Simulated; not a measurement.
System: C, space group P6_3/mmc (No. 194).

Structure:
```yaml
crystal:
  lattice:
    - [2.46653, 0.00000, 0.00000]
    - [-1.23327, 2.13608, 0.00000]
    - [0.00000, 0.00000, 8.46545]
  atoms:
    - { symbol: C, position: [0.00000, 0.00000, 0.25000] }
    - { symbol: C, position: [0.00000, 0.00000, 0.75000] }
    - { symbol: C, position: [0.33333, 0.66667, 0.25000] }
    - { symbol: C, position: [0.66667, 0.33333, 0.75000] }
```

Computed with an electronic-structure code: energy, stress and cell of a relaxed crystal along a series of strains, atoms and what the cell freedom names relaxed within the symmetry; stress is positive in compression; plane waves with PAW datasets, Γ-centred k mesh; energies extrapolated to zero smearing. Level: PBE, no spin polarisation.

- wave cutoff: 420 eV
- k mesh: 24×24×6
- occupations: Gaussian
- smearing width: 0.1 eV
- strain kind: stretch along c with a and b held
- cell freedom: cell held, only c stretched

Describe the result: the energy change and stress zz against strain. The strain takes the values −4.5, −3.0, −1.5, 0.0, 1.5, 3.0, 4.5 %.

The energy change is 0.41 meV/atom at strain −4.5 % and −0.04 meV/atom at 4.5 %; the lowest computed point is at strain 3.0 % (−0.05 meV/atom), and no other minimum shows. The stress zz falls from 0.22 GPa at strain −4.5 % to −0.02 GPa at 4.5 %, and changes sign near 3.0 %. The solid is metallic at every point.

| strain (%) | energy change (meV/atom) | stress zz (GPa) |
| --- | --- | --- |
| −4.5 | 0.41 | 0.22 |
| −3.0 | 0.21 | 0.16 |
| −1.5 | 0.07 | 0.10 |
| 0.0 | 0.00 | 0.06 |
| 1.5 | −0.04 | 0.03 |
| 3.0 | −0.05 | 0.00 |
| 4.5 | −0.04 | −0.02 |

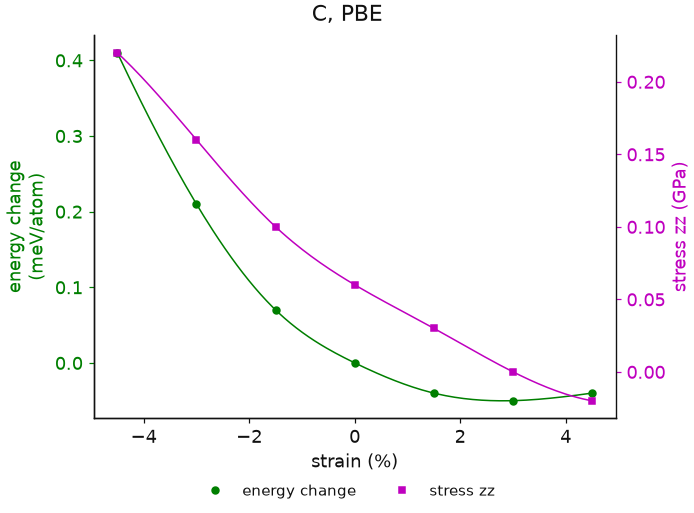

Note: the gap is small or closes, and spin-orbit coupling could change it; weakly bound, no dispersion correction.

Time and hardware: 7 timed runs behind this (PBE single point; inputs of 4 atoms) took 2.9 to 7.3 s of wall time each (median 3.2 s), on one thread of Arm Neoverse V1 or Intel Xeon 6975P-C (Granite Rapids). Launch command: `dft run input.yaml --threads 1 --pin off --max-ram 2560MiB --backend cpu --events-out ev --progress --plain --runs-dir out`. The hosts were shared, and the program was a development build.
